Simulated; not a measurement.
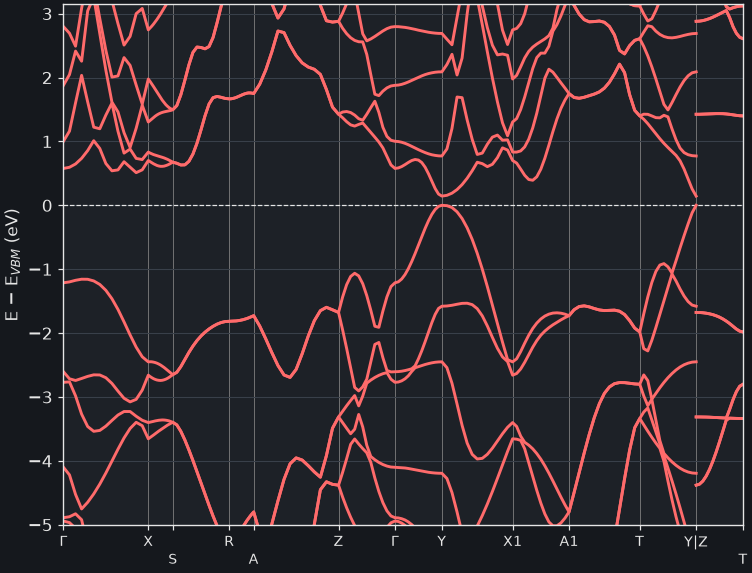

Band structure. Energies are counted from the top of the valence band.

Input of the run:

```yaml
crystal:
  lattice:
    - [1.6477431241, -5.4650377251, 0.0]
    - [1.6477431241, 5.4650377251, 0.0]
    - [0.0, 0.0, 4.54363559]
  atoms:
    - { symbol: P, position: [0.90414313, 0.09585687, 0.58881517] }
    - { symbol: P, position: [0.09585687, 0.90414313, 0.41118483] }
    - { symbol: P, position: [0.59585687, 0.40414313, 0.08881517] }
    - { symbol: P, position: [0.40414313, 0.59585687, 0.91118483] }
hamiltonian:
  xc: revpbe
  pseudopotentials: { kind: paw }
kpoints:
  mp_grid: { grid: [8, 8, 6] }
  band_path:
    path:
      - [[0.0, 0.0, 0.0], [0.2727265073, 0.2727265073, 0.0], [0.0, 0.5, 0.0], [0.0, 0.5, 0.5], [0.2727265073, 0.2727265073, 0.5], [0.0, 0.0, 0.5], [0.0, 0.0, 0.0], [-0.5, 0.5, 0.0], [-0.2727265073, 0.7272734927, 0.0], [-0.2727265073, 0.7272734927, 0.5], [-0.5, 0.5, 0.5], [-0.5, 0.5, 0.0]]
      - [[0.0, 0.0, 0.5], [-0.5, 0.5, 0.5]]
    npoints: 14
scf:
  occupations: { method: fermi_dirac, width: 0.05 }
  n_extra_bands: 10
output:
  forces: true
  stress: true
  eigenvalues: true
  fatbands: false
```

System: P, space group Cmce (No. 64), 4 atoms in the primitive cell.

Computed with an electronic-structure code: revPBE, built-in PAW, no spin polarisation, no spin-orbit coupling, 8×8×6 k mesh, 420 eV cutoff, Fermi-Dirac smearing of 0.05 eV.

Metal, semiconductor or insulator, and what is the gap?

Answer. The material is gapped. The gap along this path is 0.14 eV and direct: both edges lie at Y.

What are the direct gaps at T, S and X?

Answer. The direct gaps are 3.38 eV at T, 3.33 eV at S and 3.15 eV at X.

How many bands meet at the valence-band top?

Answer. The top valence level at Y is a single band, not degenerate (spin aside).

The PAW data sets were made with another functional. LDA, GGA and most meta-GGA functionals understate gaps. The cell is at 3 GPa in this functional. In reduced coordinates of the cell that was run, X is (0.273, 0.273, 0), S is (0, 0.5, 0), R is (0, 0.5, 0.5), A is (0.273, 0.273, 0.5), Z is (0, 0, 0.5), Y is (−0.5, 0.5, 0), X1 is (−0.273, 0.727, 0), A1 is (−0.273, 0.727, 0.5) and T is (−0.5, 0.5, 0.5).

Cost: the revPBE band structure behind this (4 atoms in its input) took 14 s of wall time on 2 threads of Intel Xeon at 2.5 GHz (Skylake/Cascade Lake), with a peak memory of 0.43 GiB. Launch command: `dft run input.yaml --threads 2 --pin off --max-ram 5632MiB --backend cpu --events-out ev --progress --plain --runs-dir out`. The host was shared, so the time is rough. The program was a development build.
